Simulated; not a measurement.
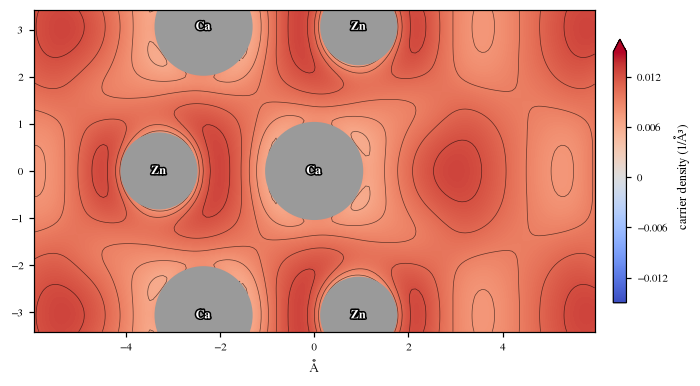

*CaZn. Where the hole sits when 0.2 electron is taken from the 4-atom cell of the calculation (uniform compensating background, atoms fixed); the change of density for each carrier, counted positive where the carrier is: a map on the (101) plane of the conventional cell, with grey discs over the atomic cores. Cores are masked to 1.0 Å (Ca) and 0.8 Å (Zn).*

Space group Cmcm. The cell comes from a database of computed structures, not from a measurement.

Theory: DFT PBE, scalar-relativistic, plane waves, PAW.

Core electrons are frozen (PAW), so the fields are smoothed inside the atomic spheres.

Question: Where does the doped charge go?

Answer: The hole is spread through the whole cell, and no element is preferred much beyond its share of the volume; the electrons' screening of the uniform background evens it out.
- Over the whole cell, outside the cores, it is densest 1.5 Å from a zinc nucleus.
- The counter-flow of charge adds up to under 0.1 e for each carrier.
- These are shares of the net change, screening included; the states that take the carrier can be more concentrated.

Time and hardware: of two timed runs behind this (inputs of 4 atoms), the shorter took 41 s of wall time and the longer 44 s, on one thread of Arm Neoverse V2. Launch command: `dft run input.yaml --threads 1 --pin off --max-ram 2560MiB --backend cpu --events-out ev --progress --plain --runs-dir out`. The hosts were shared, so the times are rough. The program was a development build.
